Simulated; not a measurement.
**Single-point calculation of Si₁₆C₁₆O (part 1 of 4)**

Si₁₆C₁₆O (slab, 33 atoms in the cell), computed with DFT PBE+D3(BJ), scalar-relativistic, plane waves, PAW, PAW set soft_1, spin-polarised.

The structure derives from an entry of the Crystallography Open Database. Figures and captions count atoms from 1; the log counts them from 0 in places.

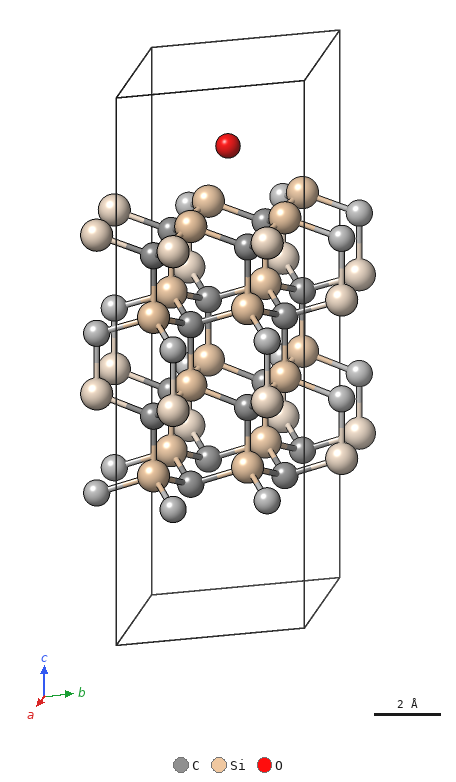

**Figure 1.** The input geometry (ball-and-stick view of the cell of the calculation, with the vacuum cut short, seen slightly off an axis; neighbours outside the cell are drawn fainter). An atom can appear more than once, as a periodic image.

## Key numbers

```tsv
quantity	value
outcome	converged
electrons treated	134
free energy	−14751.6140 eV
work function, top face	6.35 eV
work function, bottom face	5.78 eV
Fermi energy	0.905 eV
gap on the k-point mesh	none (metallic)
net moment of the cell	−0.16 μB
integrated absolute moment	5.14 μB
work function (upper face)	6.35 eV
largest force (length of the vector)	3.371 eV/Å
hardware	4 threads of Intel Xeon (Granite Rapids), 32 GiB of memory available, shared host
wall time	67 s (CPU time 4.1 min)
peak memory	2.4 GiB
```

Notes on the run: the exchange-correlation potential is rough where the density is thin.

## Input file
```yaml
crystal:
  lattice:
    - [6.1399129993, 0.0, 0.0]
    - [-3.0699564997, 5.3173206344, 0.0]
    - [0.0, 0.0, 25.2849897019]
  atoms:
    - { symbol: C, position: [0.1666666667, 0.3333333333, 0.1581966237] }
    - { symbol: C, position: [0.1666666667, 0.8333333333, 0.1581966237] }
    - { symbol: C, position: [0.6666666667, 0.3333333333, 0.1581966237] }
    - { symbol: C, position: [0.6666666667, 0.8333333333, 0.1581966237] }
    - { symbol: Si, position: [0.3333333333, 0.1666666667, 0.1829439402] }
    - { symbol: Si, position: [0.3333333333, 0.6666666667, 0.1829439402] }
    - { symbol: Si, position: [0.8333333333, 0.1666666667, 0.1829439402] }
    - { symbol: Si, position: [0.8333333333, 0.6666666667, 0.1829439402] }
    - { symbol: C, position: [0.3333333333, 0.1666666667, 0.2578244962] }
    - { symbol: C, position: [0.3333333333, 0.6666666667, 0.2578244962] }
    - { symbol: C, position: [0.8333333333, 0.1666666667, 0.2578244962] }
    - { symbol: C, position: [0.8333333333, 0.6666666667, 0.2578244962] }
    - { symbol: Si, position: [0.1666666667, 0.3333333333, 0.2825718128] }
    - { symbol: Si, position: [0.1666666667, 0.8333333333, 0.2825718128] }
    - { symbol: Si, position: [0.6666666667, 0.3333333333, 0.2825718128] }
    - { symbol: Si, position: [0.6666666667, 0.8333333333, 0.2825718128] }
    - { symbol: C, position: [0.1666666667, 0.3333333333, 0.3586249161] }
    - { symbol: C, position: [0.1666666667, 0.8333333333, 0.3586249161] }
    - { symbol: C, position: [0.6666666667, 0.3333333333, 0.3586249161] }
    - { symbol: C, position: [0.6666666667, 0.8333333333, 0.3586249161] }
    - { symbol: Si, position: [0.3333333333, 0.1666666667, 0.3819669959] }
    - { symbol: Si, position: [0.3333333333, 0.6666666667, 0.3819669959] }
    - { symbol: Si, position: [0.8333333333, 0.1666666667, 0.3819669959] }
    - { symbol: Si, position: [0.8333333333, 0.6666666667, 0.3819669959] }
    - { symbol: C, position: [0.3333333333, 0.1666666667, 0.4593330038] }
    - { symbol: C, position: [0.3333333333, 0.6666666667, 0.4593330038] }
    - { symbol: C, position: [0.8333333333, 0.1666666667, 0.4593330038] }
    - { symbol: C, position: [0.8333333333, 0.6666666667, 0.4593330038] }
    - { symbol: Si, position: [0.1666666667, 0.3333333333, 0.4819060575] }
    - { symbol: Si, position: [0.1666666667, 0.8333333333, 0.4819060575] }
    - { symbol: Si, position: [0.6666666667, 0.3333333333, 0.4819060575] }
    - { symbol: Si, position: [0.6666666667, 0.8333333333, 0.4819060575] }
    - { symbol: O, position: [0.5, 0.5, 0.5689142005], spin: 2.0 }
basis:
  ecutwfc: 420
kpoints:
  mp_grid: { grid: [6, 6, 1] }
hamiltonian:
  xc: pbe
  pseudopotentials: { kind: paw, paw: { folder: soft_1 } }
  dispersion: d3bj
scf:
  occupations: { method: gaussian, width: 0.05 }
output:
  forces: true
  eigenvalues: true
  populations: true
  write_density: true
  write_potential: true
  elf: true
  volumetric_format: npy
magnetization:
  spin_polarized: true
efield:
  axis: 3
  dipole_correction: true
  ramp_width: 0.04
```

Run as:
```bash
dft run input.yaml --threads 4 --pin off --max-ram 12288MiB --backend cpu --events-out ev --progress --plain --runs-dir out
```

## Output
```
Engine: dft, x86_64-unknown-linux-gnu
Pseudopotentials: kind: paw
Pseudopotential: C, paw, valence charge 4, recommended cutoff 420 eV (normal), [file]
Pseudopotential: Si, paw, valence charge 4, recommended cutoff 420 eV (normal), [file]
Pseudopotential: O, paw, valence charge 6, recommended cutoff 420 eV (normal), [file]
Functional definition: PBE
  parameter kappa = 0.804
  parameter beta = 0.06672455060314922
  exchange = pbe_x(kappa = kappa, mu = beta*pi^2/3)
  correlation = pbe_c(beta = beta)
Crystal: 33 atoms, lattice volume = 825.501 Å³
Basis set: ecut = 420 eV, 16099 PW (Γ), exchange–correlation on 90×90×360 points (8 copies of the dense FFT grid, shifted against one another)
Bands: 101, of which v1, the nominal top of the filled ones, is band 67 counted from 1 (66 counted from 0)
Symmetry: 6 space group operations
k-points: 7 of 36 (time reversal used)
Non-local potential: C, projectors of the file, l = 0: 2, l = 1: 2, l = 2: 1
Non-local potential: Si, projectors of the file, l = 0: 2, l = 1: 2, l = 2: 1
Non-local potential: O, projectors of the file, l = 0: 2, l = 1: 2, l = 2: 1
PAW form: soft (Blöchl's): semilocal exchange-correlation on the pseudo side does not see the compensation charge
PAW one-centre angular grid: C, 110 points (default); XC on 64 Gauss nodes
PAW one-centre angular grid: Si, 110 points (default); XC on 64 Gauss nodes
PAW one-centre angular grid: O, 110 points (default); XC on 64 Gauss nodes
Starting moments: Σ|m| = 2 μB on 1 of 33 sites
Initial wavefunctions: pseudopotential atomic-orbital guess
Functional: x = pbe(κ = 0.804, μ = 0.2195149727645171), c = pbe(β = 0.06672455060314922)
```
